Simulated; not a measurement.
The structure in question:

```cif
data_structure
_symmetry_space_group_name_H-M 'P 1'
_symmetry_Int_Tables_number 1
_cell_length_a 6.6332
_cell_length_b 6.6332
_cell_length_c 6.6332
_cell_angle_alpha 90.000
_cell_angle_beta 90.000
_cell_angle_gamma 90.000
_cell_volume 291.86
loop_
_atom_site_label
_atom_site_type_symbol
_atom_site_fract_x
_atom_site_fract_y
_atom_site_fract_z
_atom_site_occupancy
In1 In 0.00000 0.00000 0.00000 1
Sb1 Sb 0.25000 0.25000 0.75000 1
In2 In 0.00000 0.50000 0.50000 1
Sb2 Sb 0.25000 0.75000 0.25000 1
In3 In 0.50000 0.00000 0.50000 1
Sb3 Sb 0.75000 0.25000 0.25000 1
In4 In 0.50000 0.50000 0.00000 1
Sb4 Sb 0.75000 0.75000 0.75000 1
```

**Say what kind of structure these coordinates give.**

The material is InSb. The structure has F-43m (No. 216) symmetry and a face-centred cubic lattice. Type of structure: zinc blende (sphalerite type). One cell contains 4 In, 4 Sb, 8 atoms in all. Each In atom has four Sb in a tetrahedral arrangement at 2.87 Å around it. The neighbours of Sb are four In in a tetrahedral arrangement at 2.87 Å. The bonds build a three-dimensional framework.

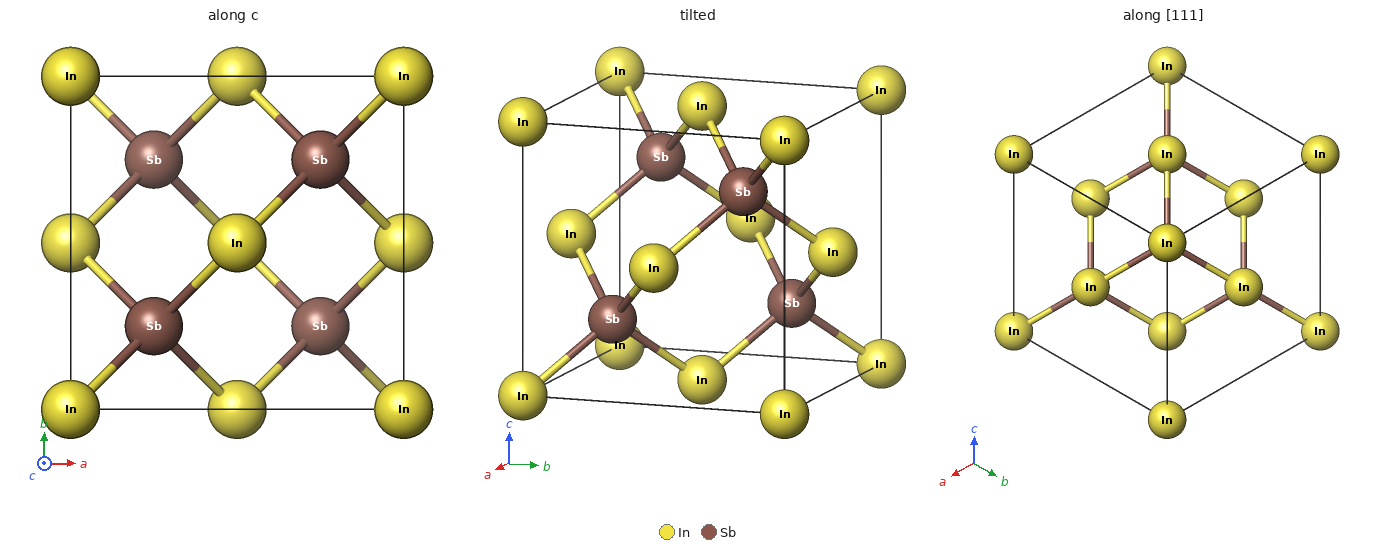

An orthographic ball-and-stick view of the structure, along the c axis, slightly off an axis and along [111]. One conventional unit cell is framed, with atoms on its boundary repeated.

The structure comes from a structure listed in the Materials Project. Earlier steps of the study, as a rule a relaxation of our own, may have changed the cell and positions, so they can lie some per cent off the listed ones. A calculation with the program used it as input.

A run of the PBE single point behind this (2 atoms in its input) took 2.5 s (wall time) on one thread of Arm Neoverse V1, with a peak memory of 0.32 GiB. The command was `dft run input.yaml --threads 1 --pin off --max-ram 2560MiB --backend cpu --events-out ev --progress --plain --runs-dir out`. The host was shared, so the time is rough. The program was a development build.
